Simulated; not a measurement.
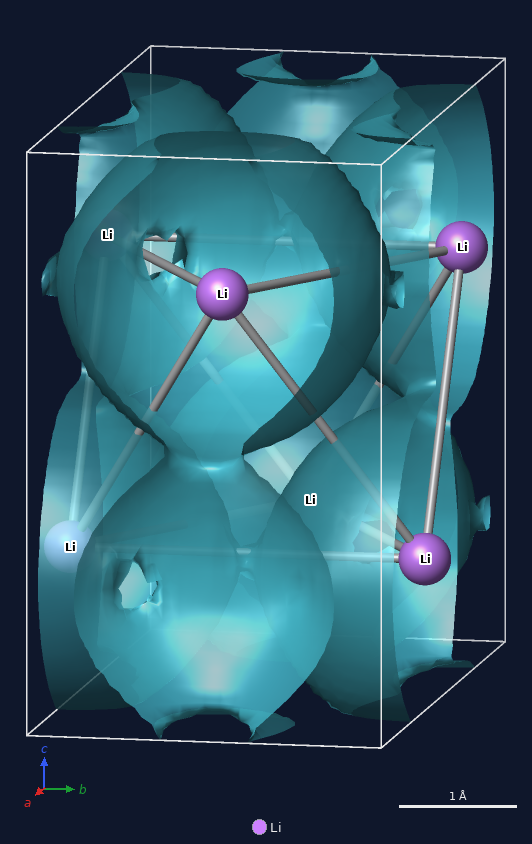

Li. Isosurface of the ELF at 0.55 (cyan), seen slightly off an axis. Core shells and regions of very low density are left out. Sticks mark near contacts.

Space group C2/m; changed on purpose from its base cell (atom 1 (Li) moved by (+0.200, -0.100) A along y and z).

Computed with DFT r2SCAN, scalar-relativistic, plane waves, PAW.

In a PAW calculation such maps are meaningful between the atoms, not at the nuclei.

Input file:

```
crystal:
  lattice:
    - [3.1110021516, 0.0, 0.0]
    - [-1.5555010758, 2.6942068945, 0.0]
    - [0.0, 0.0, 5.093]
  atoms:
    - { symbol: Li, position: [0.3704500077, 0.7409000154, 0.2303652071] }
    - { symbol: Li, position: [0.6666666667, 0.3333333333, 0.75] }
basis:
  ecutwfc: 500
kpoints:
  mp_grid: { grid: [18, 18, 10] }
hamiltonian:
  xc: r2scan
scf:
  occupations: { method: gaussian, width: 0.15 }
output:
  forces: true
  stress: true
  eigenvalues: true
  write_density: true
  write_potential: true
  elf: true
  volumetric_format: npy
```

Launched as:

```sh
dft run input.yaml --threads 1 --pin off --max-ram 2560MiB --backend cpu --events-out ev --progress --plain --runs-dir out
```

Below, planes, directions and counts refer to the conventional cell (a = 5.39 Å, b = 3.11 Å, c = 5.09 Å, α = 90.00°, β = 90.00°, γ = 90.00°).

Question: Where are the electrons localised?

Answer: The surface consists of one network that runs through the whole crystal, counted in one cell of 4 atoms. Any copies at cell faces, edges or corners count once. There are no localised bonds or lone pairs at this value. Profiles from the grid: Li–Li (2.92 Å): the ELF reaches about 0.50 near the midpoint. Li–Li (3.09 Å): the ELF reaches about 0.50 near the midpoint.

Question: Metal or insulator at this level of theory?

Answer: It has no gap at the Fermi level in this calculation.

Timing: the r2SCAN single point behind this (2 atoms in its input) needed 44 s of wall time on one thread of Arm Neoverse V1, with a peak memory of 0.58 GiB. The host was shared, so the time is rough. The program was a development build.
